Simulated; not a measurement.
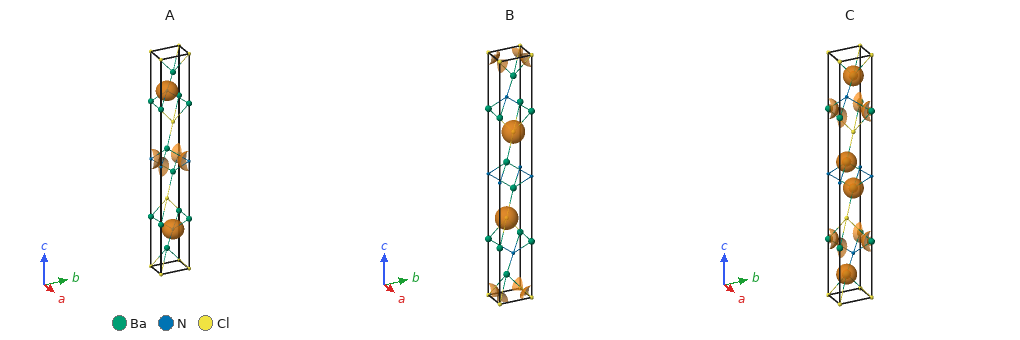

Ba2NCl: densities of the states in three energy windows, as isosurfaces (each at a level of its own) in the conventional cell.

Space group R-3m. The cell comes from a database of computed structures, not from a measurement.

Method: DFT PBE, scalar-relativistic, plane waves, PAW.

In a PAW calculation such maps are meaningful between the atoms, not at the nuclei.

The windows, about the valence-band maximum, are −12.8 to −11.7 eV, −4.8 to −3.8 eV and −0.6 to 0.0 eV. Which panel shows which?

Panel A: −0.6 to 0.0 eV, the top of the valence band, mainly N 2p (90 %).
Panel B: −4.8 to −3.8 eV, a separate group of bands, mainly Cl 3p (95 %).
Panel C: −12.8 to −11.7 eV, a separate group of bands, mainly Ba 5p (over 95 %).
The characters are Löwdin shares on a minimal set of atomic orbitals.

Run times: of two timed runs behind this (inputs of 4 atoms), the shorter needed 57 s of wall time and the longer 81 s, on one thread of Arm Neoverse N1. The hosts were shared, so the times are rough. The program was a development build.
